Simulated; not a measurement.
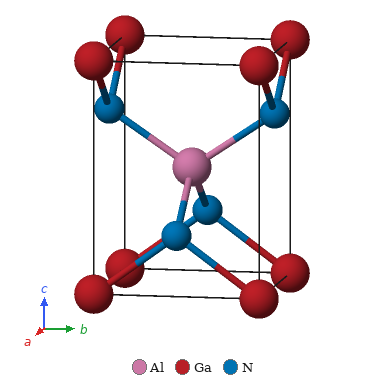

System: AlGaN₂, space group P-4m2 (No. 115). The picture shows the conventional cell.

The given structure:
```
Al Ga N
1.0
     3.05157    0.00000    0.00000
     0.00000    3.05157    0.00000
     0.00000    0.00000    4.28678
Al Ga N
1 1 2
Cartesian
  1.5258 1.5258 2.1434
  0.0000 0.0000 0.0000
  1.5258 0.0000 3.1713
  0.0000 1.5258 1.1155
```

Computed with an electronic-structure code: infrared-active and silent optical phonons at the zone centre of an insulator with atoms at rest in the given cell, intensity summed over the level, zero macroscopic field, imaginary frequencies are negative; PAW. Level: LDA, no spin polarisation.

```tsv
setting	value
wave cutoff	420 eV
k mesh	8×8×6
occupations	fixed
pressure	15 GPa
```

Describe the result: the infrared spectrum of the zone-centre phonons.

The strongest infrared line is at 639.6 cm⁻¹, followed by 685.8 (77 % of it) and 750.8 (57 % of it).

```json
{"frequency (cm⁻¹)": "258.2", "degeneracy": "2", "infrared ((D/Å)²/amu)": "0.222"}
{"frequency (cm⁻¹)": "473.5", "degeneracy": "1", "infrared ((D/Å)²/amu)": "1.52"}
{"frequency (cm⁻¹)": "639.6", "degeneracy": "2", "infrared ((D/Å)²/amu)": "36.5"}
{"frequency (cm⁻¹)": "685.8", "degeneracy": "1", "infrared ((D/Å)²/amu)": "28.3"}
{"frequency (cm⁻¹)": "750.8", "degeneracy": "2", "infrared ((D/Å)²/amu)": "21"}
{"frequency (cm⁻¹)": "759.7", "degeneracy": "1", "infrared ((D/Å)²/amu)": "0"}
```

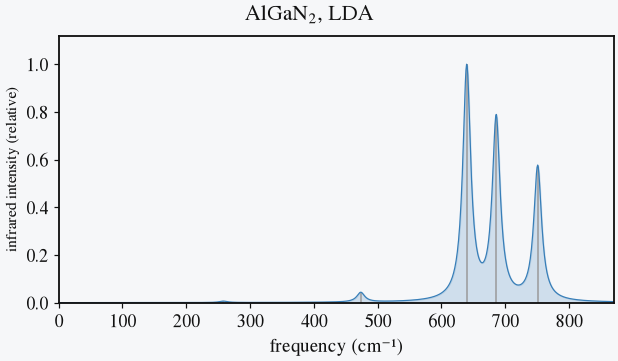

Lines are broadened by Lorentzians of 15 cm⁻¹ full width; the spectrum is scaled to its strongest line. These are zero-field (TO) frequencies; inactive modes don't show.

Keep in mind: response not fully shown to be converged on the k mesh.

Timing: the LDA phonon run behind this took 1.7 min (wall time) on one thread of Intel Xeon Platinum 8488C (Sapphire Rapids), with a peak memory of 0.87 GiB. Launch command: `dft run input.yaml --threads 1 --pin off --max-ram 3072MiB --backend cpu --events-out ev --progress --plain --runs-dir out`. The host was shared, so the time is rough. The program was a development build.
